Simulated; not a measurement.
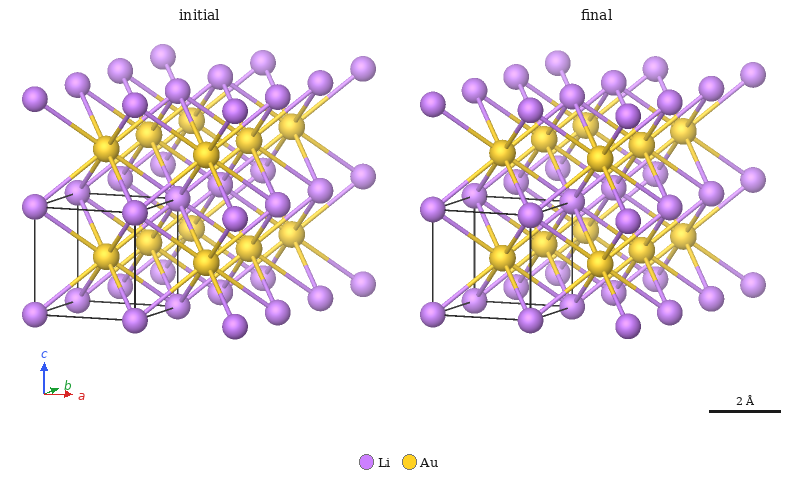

The structure of a crystal of LiAu (set up in Pm-3m) before (left) and after (right) a relaxation, at one scale.

The picture is a ball-and-stick view of the cell of the calculation, repeated 2 × 3 × 2 with one cell outlined, seen slightly off an axis.

All numbers below come from an electronic-structure code, DFT LDA, scalar-relativistic, plane waves, PAW. Set-up: plane-wave cutoff 420 eV; k-point mesh 14 × 14 × 14; occupations gaussian; smearing width 0.1 eV; no spin polarisation; cell and atoms relaxed; force threshold 0.005 eV/Å; at most 80 steps.

### Describe what moved and what it gained.

The atoms keep their places relative to the cell (all moves are under 0.005 Å). Cell: a = b = c 3.084 → 3.008 Å (−2.5 %). Volume −7.2 %. Some distances before and after: Au–Li 2.671 → 2.605 Å. The space group stays Pm-3m (No. 221). Over 3 accepted moves (4 points after the start) the energy falls by 17.7 meV per atom. All forces vanish by symmetry, so only the cell relaxes. The pressure goes from −4.97 to −0.01 GPa. At 1 point the geometry stayed and the basis and grid were re-selected for the new cell (energy shift of 0.2 meV per atom at most each time).

Run time: the LDA cell relaxation behind this (2 atoms in its input) took 19 s of wall time on one thread (processor not recorded). The program was a development build.
